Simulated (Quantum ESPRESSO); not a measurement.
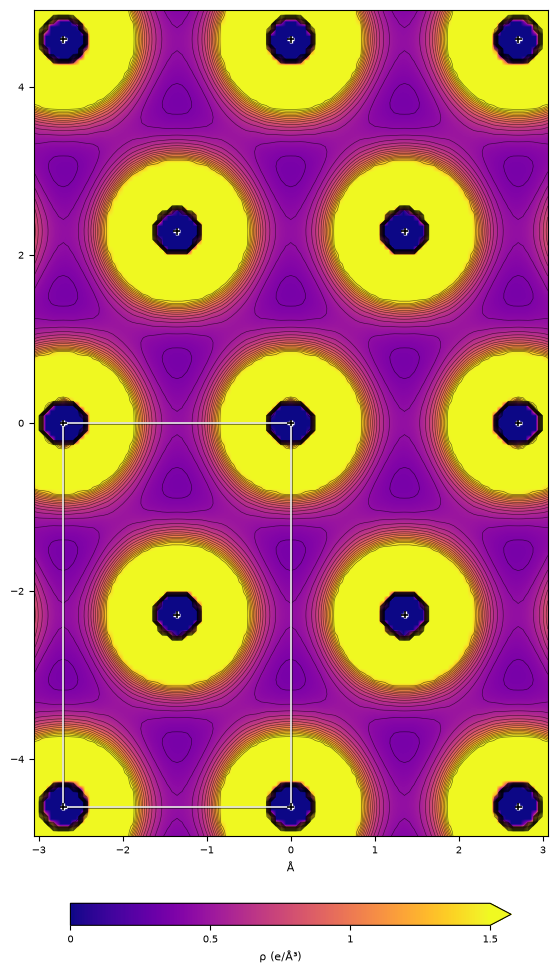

The valence electron density on a plane through atoms (crosses mark nuclei in the plane).

Level of theory: Quantum ESPRESSO 7.5, Kohn-Sham DFT of a periodic cell, PBE, SSSP 1.3 efficiency PBE.

Candidates:
A. Al, a = 2.86 Å, b = 2.86 Å, c = 4.21 Å, α = 90.00°, β = 90.00°, γ = 90.00°. Space group I4/mmm; computed pressure about −3 GPa in this cell.
B. Mo, a = 3.17 Å, b = 3.17 Å, c = 3.14 Å, α = 90.00°, β = 90.00°, γ = 90.00°. Space group I4/mmm; a cell that goes back to a database of computed crystals (as listed there, or changed since), not necessarily the ambient phase.
C. Ir, a = 2.71 Å, b = 2.71 Å, c = 3.68 Å, α = 90.00°, β = 90.00°, γ = 90.00°. Space group I4/mmm; computed pressure about 29 GPa in this cell.

Q: Which candidate gave the map?

A: Candidate C: Ir on the (101) plane of the conventional cell, which holds Ir. Ir–Ir (2.66 Å): the density is about 0.5 e/Å³ at the midpoint. Ir–Ir (2.71 Å): the density is about 0.46 e/Å³ at the midpoint.

Time and hardware: 3 timed runs behind this (PBE single point) took 9 to 15 s of wall time each, on one thread of Arm Neoverse V2. The hosts were shared with other jobs, which can slow a run.
